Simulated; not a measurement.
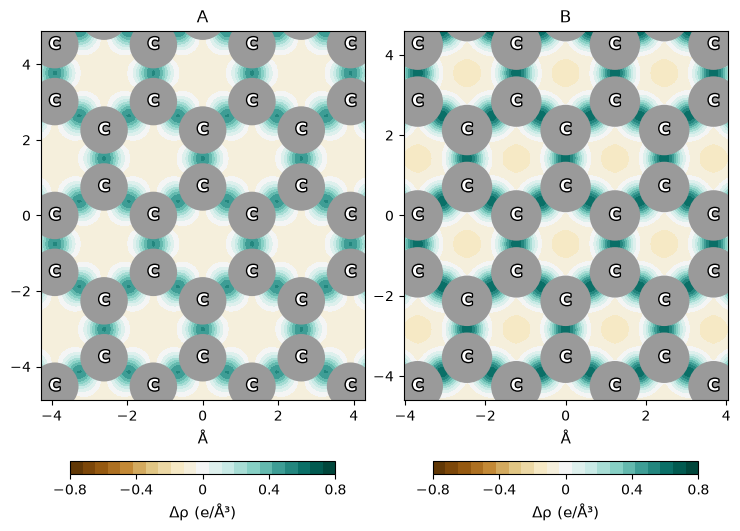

C: deformation density on the (001) plane of the conventional cell at two volumes, with the same fractional coordinates and one colour scale. Grey discs cover the cores.

Space group Cmme. This isn't the usual form at ambient conditions. The cell comes from a database of computed structures, not from a measurement.

These are results of DFT PBE, scalar-relativistic, plane waves, PAW, not measurements.

How do the two volumes compare, and how does the bonding charge respond?

A is the larger cell: A has 120 % of the volume of B.
- The pressure is 4 GPa in B and −32 GPa in A.
- The rearranged charge is 0.27 e an atom in B and 0.24 e in A.

Run times: two timed runs behind this (inputs of 4 atoms) took 19 s of wall time each, on 2 threads of AMD EPYC 7R43 (Zen 3). The hosts were shared, and the program was a development build.
